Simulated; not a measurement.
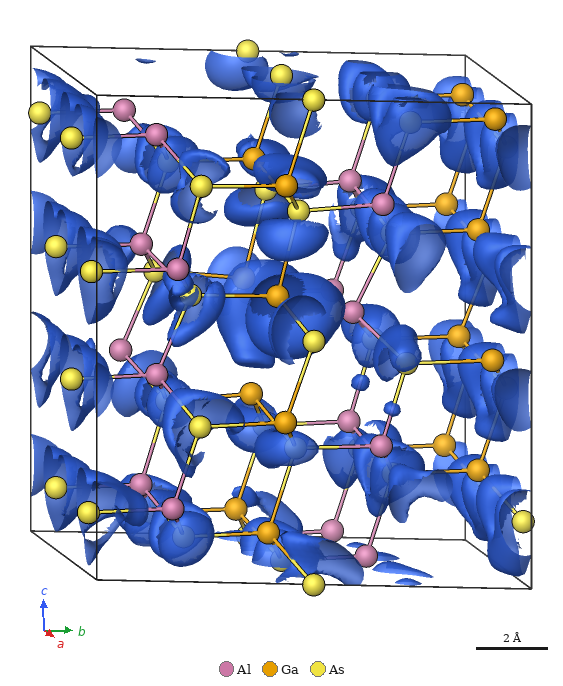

Figure. An arsenic vacancy in AlGaAs2 (64-site supercell, charge +2 at the neutral defect's positions). Change of density from the neutral defect, for each electron removed, positive where density is lost: blue surfaces at +0.0015, none at −0.0015 1/Å³, in the supercell (defect at the centre) seen slightly off an axis (the regions close to the nuclei are left out). Cores are masked to 0.8 Å (Al), 0.8 Å (Ga) and 0.8 Å (As).

Host space group R3m; k mesh 2×1×1, Gaussian smearing of 0.05 eV; spin-polarised; the charge is compensated by a uniform background, with no correction for the cell's size. The host cell comes from a database of computed structures, not from a measurement. Periodic copies of the defect are only 8.0 Å apart, so its states may overlap. The defect started at one place with small seeded moments; other sites and spin states weren't tried.

Level of theory: DFT PBE, scalar-relativistic, plane waves, PAW.

In a PAW calculation such maps are meaningful between the atoms, not at the nuclei.

> Does the defect hold the charge?

The map is the change of the whole density, so it holds the host's screening as well as the carrier: under 10 % of it stands above the even share that like atoms far from the site hold, and under 10 % lies on the three atoms within 2.1 Å of the site, out of 63. Shares are sums over atomic cells sized by the Bader volumes. The moment goes from 0.0 to 0.5 μB; a value that isn't whole means levels partly filled, by the smearing or over the k-points. The neutral cell has no gap at its Fermi level: its highest electrons sit in a partly filled band, so moments needn't be whole; PBE's narrow gaps, its spreading of carriers and the small cell can add to this.

Run times: 2 min (charged defect), 8.7 s (perfect supercell) and 110 s (neutral defect), on 8 threads of Intel(R) Xeon(R) 6975P-C (Granite Rapids), on a shared host.
